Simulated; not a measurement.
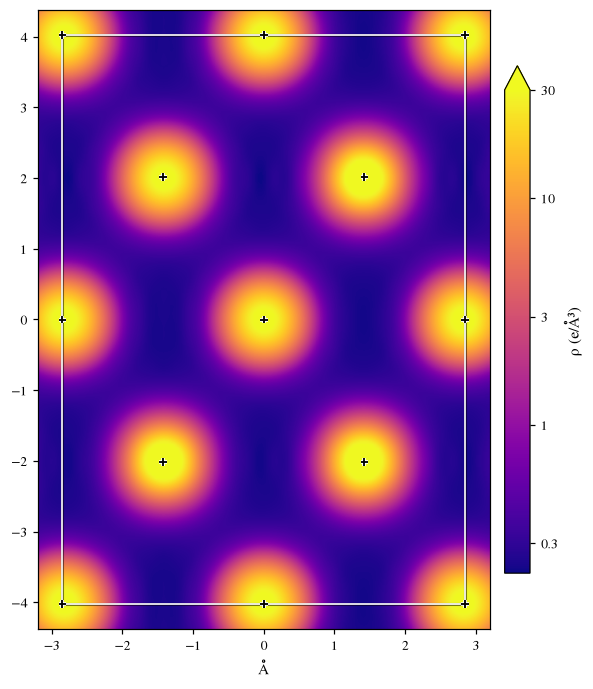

The valence electron density on a plane through atoms (crosses mark nuclei in the plane).

Theory: DFT PBE, scalar-relativistic, plane waves, PAW.

Candidates:
A. Fe$_{9}$Co$_{7}$, a = 5.69 Å, b = 5.69 Å, c = 5.69 Å, α = 90.00°, β = 90.00°, γ = 90.00°. Space group Pm-3m; a structure from a database of computed crystals, not necessarily the ambient phase; spin-polarised.
B. Cu, a = 2.95 Å, b = 2.95 Å, c = 2.76 Å, α = 90.00°, β = 90.00°, γ = 90.00°. Space group I4/mmm; a structure from a database of computed crystals, not necessarily the ambient phase; computed without spin polarisation.
C. GaP, a = 3.88 Å, b = 3.88 Å, c = 6.39 Å, α = 90.00°, β = 90.00°, γ = 120.00°. Space group P1; a structure from a database of computed crystals, not necessarily the ambient phase; not relaxed (largest force 1.4 eV/Å).

**Which candidate gave the map?**

Candidate A: Fe$_{9}$Co$_{7}$ on the (011) plane of the conventional cell, which holds Fe and Co. Fe–Co (2.47 Å): the density is about 0.35 e/Å³ at the midpoint. Fe–Fe (2.47 Å): ρ is about 0.35 e/Å³ halfway.

Wall times: PBE single point (4 atoms), 67 s on 2 threads; PBE cell relaxation (2 runs), 54 s to 10 min each on 1 to 4 threads. They ran on Arm Neoverse V2 or Intel Xeon at 2.5 GHz (Skylake/Cascade Lake). The times give a sense of scale, and aren't a controlled comparison. The hosts were shared, so the times are rough. The program was a development build.
